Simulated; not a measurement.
# Geometry relaxation of Al$_{15}$VN$_{16}$ (charge −1) (part 3 of 3)

Continued. System: Al$_{15}$VN$_{16}$ (defect cell, 32 atoms in the cell, total charge −1). Method: DFT PBE, scalar-relativistic, plane waves, PAW, spin-polarised; cutoff 420 eV, 2×2×2 k-mesh, Gaussian smearing of 0.01 eV, collinear spins. The structure derives from a Materials Project entry. It belongs to a series of runs on one base structure; here: V on a Al site (a), charge -1, atoms relaxed at the host's cell, started again with a moment of 1 μB.

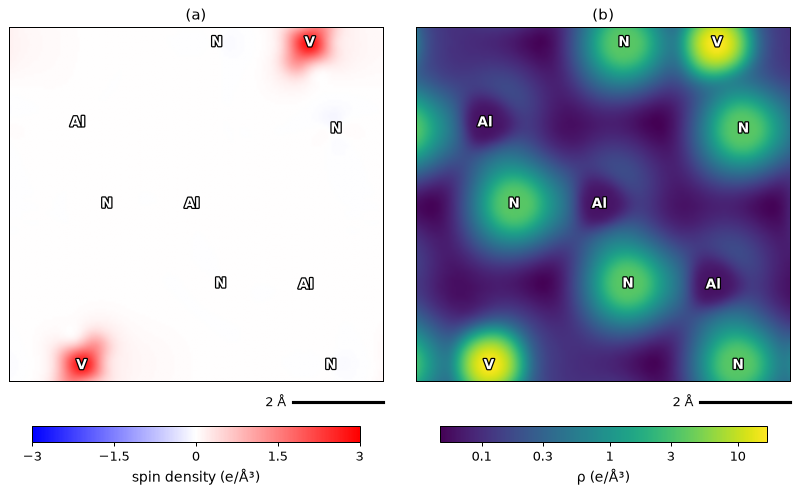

Figure 1. (a) spin density; (b) valence pseudo-density on the (010) plane of the calculation cell. Al–N (1.88 Å): ρ at the midpoint is about 0.7 e/Å³. V–N (2.01 Å): the density is about 0.66 e/Å³ at the midpoint. Al–N (1.90 Å): ρ at the midpoint is about 0.67 e/Å³. V–N (2.07 Å): ρ is about 0.58 e/Å³ halfway. Away from the nuclei the density in this plane falls to 0.05 e/Å³ at its lowest. The largest spin moments sit on V: +1.7 μB in one cell of 32 atoms. The cell of the calculation (32 atoms) carries 3.0 μB net.

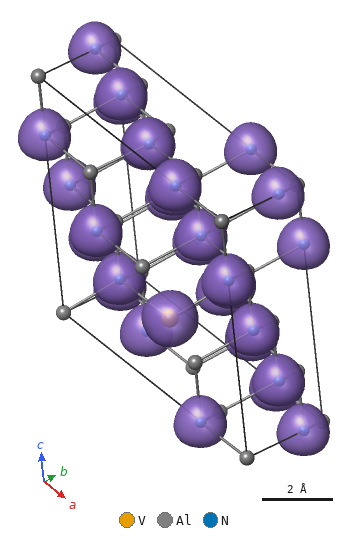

Figure 2. Isosurface of the valence electron density at 1 e/Å³ (purple), seen slightly off an axis. Sticks mark near contacts. The outline is the calculation cell. At this value the density breaks into separate islands; it holds about 45 % of the electrons treated as valence (semicore included). It is pinched off along the Al–N (1.87 Å), V–N (2.01 Å), Al–N (1.91 Å) and V–N (2.07 Å) contacts. On the grid the lowest density along these lines, outside the cores, is 0.58 e/Å³ (Al–N, 1.87 Å), 0.66 e/Å³ (V–N, 2.01 Å), 0.55 e/Å³ (Al–N, 1.91 Å) and 0.58 e/Å³ (V–N, 2.07 Å).

Run time: the PBE relaxation behind this (32 atoms in its input) took 34 s of wall time on 4 threads of Arm Neoverse V1, with a peak memory of 1.1 GiB. The command was `dft run input.yaml --threads 4 --pin off --max-ram 10240MiB --backend cpu --events-out ev --progress --plain --runs-dir out`. The machine was shared with other jobs. The program was a development build.
